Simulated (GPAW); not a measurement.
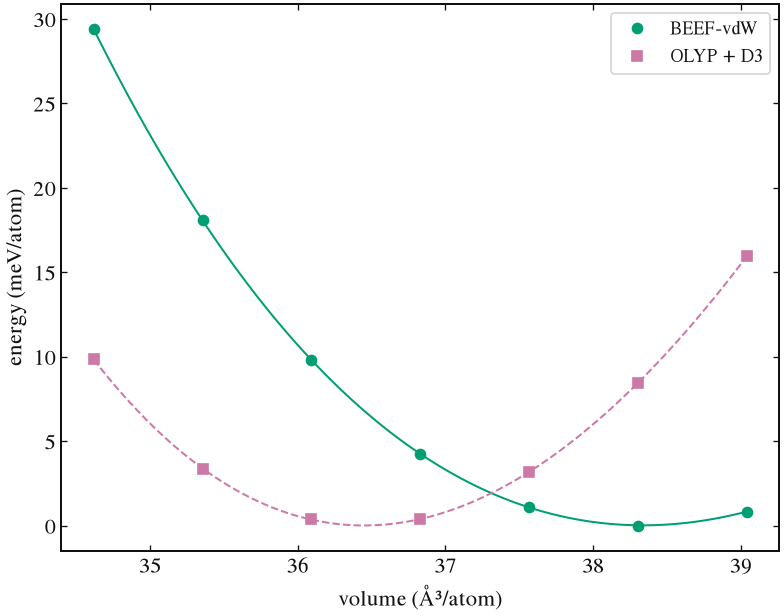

The picture above shows the energy against volume, with one curve for each functional, for Cs₂AgSbBr₆ (space group Fm-3m).

Computed with GPAW 26.7.0: PAW DFT in plane waves, on a grid or in atomic orbitals, no spin polarisation; energies at scaled volumes of the given cell, shape and fractions fixed, counted from the fit's minimum, third-order Birch-Murnaghan fit. All runs: no spin polarisation.

- k mesh: 3×3×3
- occupations: Fermi–Dirac
- smearing width: 0.05 eV
- wave cutoff: 600 eV

Settings that differ: BEEF-vdW: potentials GPAW-PAW-data-sets-(gpaw-data-1.2.1); OLYP + D3: potentials PAW-data-sets-made-by gpaw-setup-for-the-functional.

Order the curves by fitted equilibrium volume, smallest first.

Answer. OLYP + D3 36.449, BEEF-vdW 38.337 Å³/atom.

Order the curves by fitted bulk modulus, smallest first.

Answer. BEEF-vdW 21.0, OLYP + D3 31.3 GPa.

The computed values:

BEEF-vdW:
```
volume (Å³/atom)  energy (meV/atom)
           34.62              29.40
           35.36              18.08
           36.09               9.81
           36.83               4.22
           37.57               1.09
           38.30              -0.01
           39.04               0.82
```

OLYP + D3:
```
volume (Å³/atom)  energy (meV/atom)
           34.62               9.84
           35.36               3.34
           36.09               0.38
           36.83               0.39
           37.57               3.16
           38.30               8.44
           39.04              15.95
```

Wall times with 10 atoms in the input: OLYP+D3 equation of state, 13 min; BEEF-vdW equation of state, 14 min. They ran on one thread of Arm Neoverse V1. The times give a sense of scale, and aren't a controlled comparison. The hosts were shared with other jobs.
